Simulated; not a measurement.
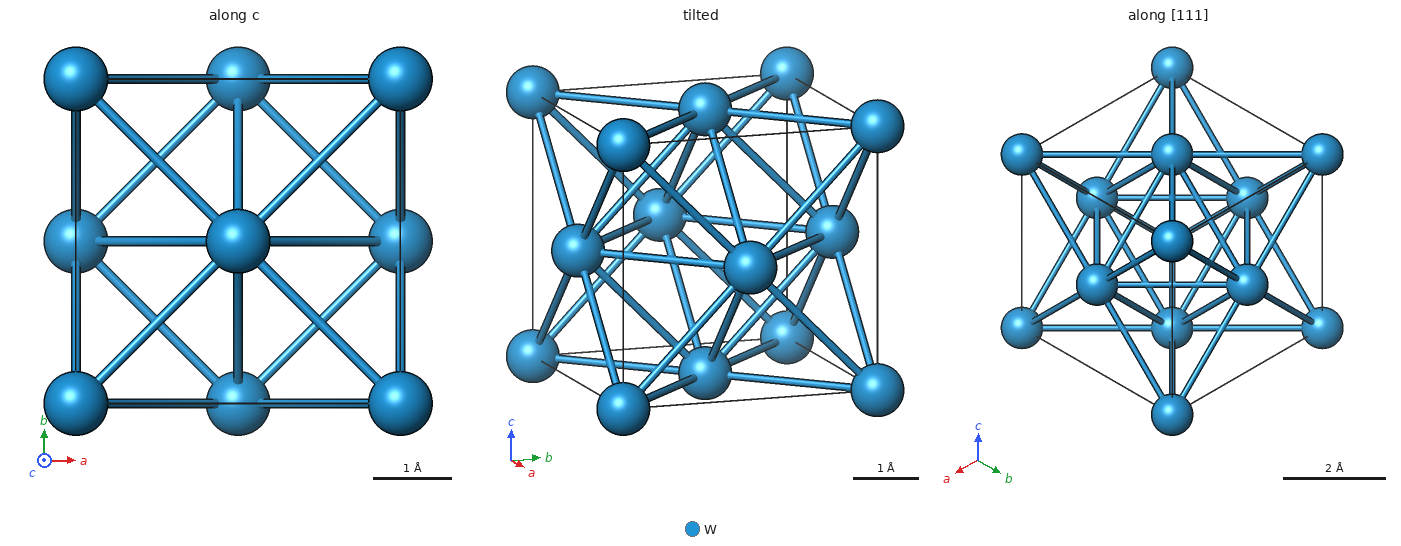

The figure gives a ball-and-stick picture of the atoms, viewed along the c axis, slightly off an axis and along [111]. The lines enclose the conventional unit cell; boundary atoms appear with their images.

Cell dimensions are a = 4.182 Å, b = 4.182 Å, c = 4.182 Å, α = 90.00°, β = 90.00°, γ = 90.00°.

Contacts drawn as bonds: W–W up to 3.31 Å (cut-off distances).

Count the atoms in the cell.

Answer. 4 (tungsten), counting shared atoms by their share.

State the space group and its number.

Answer. Fm-3m (No. 225), with W on 4a.

Identify the structure type.

Answer. Face-centred cubic (Cu type).

Is the bonded network molecular, chain-like, layered or three-dimensional?

Answer. The bonds build a three-dimensional framework.

The model was built from a structure as deposited in the Crystallography Open Database. The cell was then strained or its atoms displaced on purpose. It was the input of a calculation with the program.

At this level of theory the cell isn't at rest (stretched, at -36 GPa), so its distances can differ from those at equilibrium, the more so the softer the solid.

Time and hardware: the LDA single point behind this took 2.1 s of wall time on one thread of Arm Neoverse V1, with a peak memory of 0.28 GiB. Launch command: `dft run input.yaml --threads 1 --pin off --max-ram 2560MiB --backend cpu --events-out ev --progress --plain --runs-dir out`. The host was shared, so the time is rough. The program was a development build.
